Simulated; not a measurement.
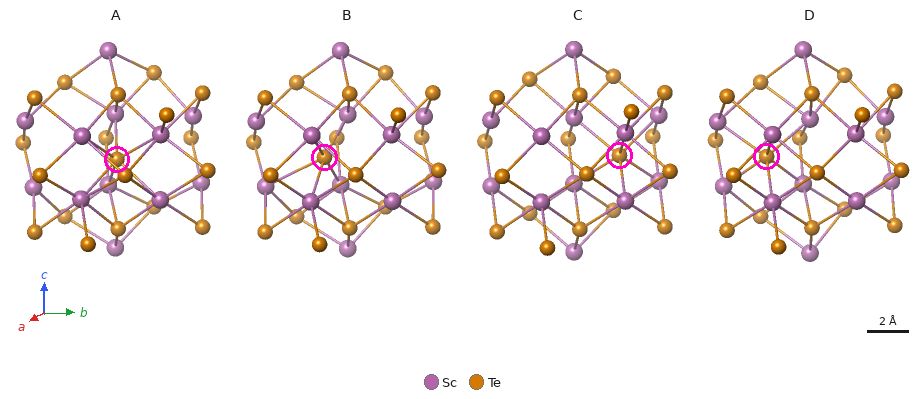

4 geometries from a converged minimum-energy path of a defect cell of composition Sc$_{8}$Te$_{7}$ with a Te vacancy (15 atoms in the cell), shuffled. Style: ball-and-stick. Shown: the atoms within 5.7 Å of the middle of the path, slightly off an axis. The moving atom is ringed, with any periodic copies. Bonds to atoms that aren't drawn are left out.

These are results of an electronic-structure code, DFT, PAW plane waves, PBE, not measurements. Settings: plane-wave cutoff 420 eV; k-point mesh 2 × 2 × 2; Fermi-Dirac smearing 0.1 eV; 3 movable images; climbing image; force threshold 0.1 eV/Å; iteration limit 40.

Which frame is the top of the path?

A. In order along the path, whose images run from 0 to 4: D (image 0, 0.00 eV), B (image 1, +1.29 eV), A (image 2, +2.17 eV), C (image 4, +0.01 eV). It is a vacancy jump: a nearby atom moves into the empty site and leaves its own site empty. A Te atom travels furthest, 4.13 Å from end to end, along +b, on a path that bends up to 0.58 Å away from the straight line. At the highest image its nearest neighbour (Sc) is 2.73 Å away, against 2.91 Å at the start, and the surrounding atoms stand up to 0.38 Å off the mean of their end positions.

Limits of the set-up: the k-point mesh is coarse for a cell with partly filled bands; the periodic images lie only 6.8 Å apart, so the values are limited by the cell's size.

The run behind this (15 atoms in its input) needed 3.7 min of wall time on 4 threads of Arm Neoverse V2, with a peak memory of 2.2 GiB. The command was `dft run input.yaml --threads 4 --pin off --max-ram 8192MiB --backend cpu --events-out ev --progress --plain --runs-dir out`. The host was shared, so the time is rough. The program was a development build.
